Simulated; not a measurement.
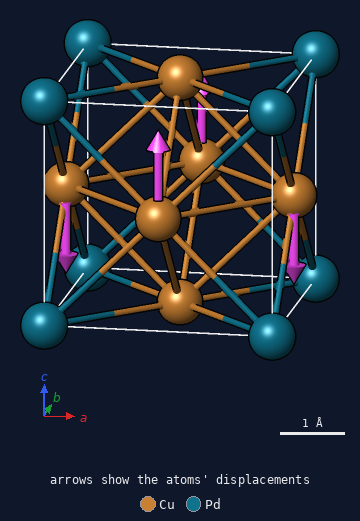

One vibrational mode of solid Cu$_{3}$Pd at the zone centre. Displacements are drawn as pink arrows; their common scale and sign are arbitrary. A ball-and-stick model of the cell of the calculation, seen slightly off an axis.

Theory: DFT PBEsol, scalar-relativistic, plane waves, PAW.

The input:
```yaml
crystal:
  lattice:
    - [3.655000153, 0.0, 0.0]
    - [0.0, 3.655000153, 0.0]
    - [0.0, 0.0, 3.6548490957]
  atoms:
    - { symbol: Cu, position: [0.0, 0.5, 0.5] }
    - { symbol: Cu, position: [0.5, 0.0, 0.5] }
    - { symbol: Cu, position: [0.5, 0.5, 0.0] }
    - { symbol: Pd, position: [0.0, 0.0, 0.0] }
basis:
  ecutwfc: 420
kpoints:
  mp_grid: { grid: [12, 12, 12] }
hamiltonian:
  xc: pbesol
scf:
  occupations: { method: fermi_dirac, width: 0.15 }
output:
  eigenvalues: true
phonons:
  method: dfpt
  eigenvectors: true
```

Command:
```bash
dft run input.yaml --threads 1 --pin off --max-ram 3072MiB --backend cpu --events-out ev --progress --plain --runs-dir out
```

The frequencies depend somewhat on the k-mesh and the smearing.

What mode is this, and where does it lie in the spectrum?

Answer. This is the T₂u mode (triply degenerate; one member of the set is drawn) at 22.8 meV, optical level 2 of 3, counted from below, silent by symmetry (neither infrared- nor Raman-active). The Pd atoms stay at rest; atoms of one kind move against one another, with no net shift of their sublattice.

A run of the PBEsol phonon calculation behind this took 12 min on one thread of Arm Neoverse V2, with a peak memory of 2.2 GiB. The host was shared with other jobs. The program was a development build.
